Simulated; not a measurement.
```
CELL_PARAMETERS angstrom
3.89605 0.00000 0.00000
0.00000 3.89605 0.00000
0.00000 0.00000 3.89605
ATOMIC_POSITIONS crystal
V 0.50000 0.50000 0.50000
Pb 0.00000 0.00000 0.00000
O 0.00000 0.50000 0.50000
O 0.50000 0.50000 0.00000
O 0.50000 0.00000 0.50000
```

Space group Pm-3m; a structure from a database of computed crystals, not necessarily the ambient phase; started from the database_221 prototype, which need not be the ambient phase; spin-polarised.

Level of theory: DFT PBE, scalar-relativistic, plane waves, PAW.

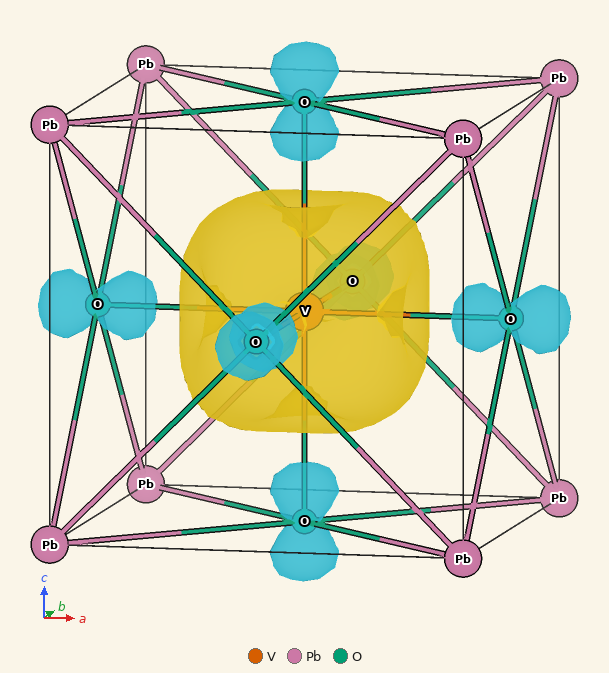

VPbO3. Isosurfaces of the spin density at +0.008 (yellow) and −0.008 e/Å³ (cyan), seen slightly off an axis. Sticks mark near contacts.

The density is the valence pseudo-density of a PAW calculation; it isn't the true density close to the nuclei.

Which atoms carry the moments, and with what signs?

Answer. The spin density sits on V: +0.3 μB in one cell of 5 atoms: parallel moments, as they must be, since the calculation's own cell holds one magnetic site. The cell of the calculation (5 atoms) carries 0.4 μB of net spin moment.

Run time: the PBE cell relaxation behind this (5 atoms in its input) took 86 s on one thread of Arm Neoverse V1, with a peak memory of 0.46 GiB. Command: `dft run input.yaml --threads 1 --pin off --max-ram 2560MiB --backend cpu --events-out ev --progress --plain --runs-dir out`. The host was shared with other jobs. The program was a development build.
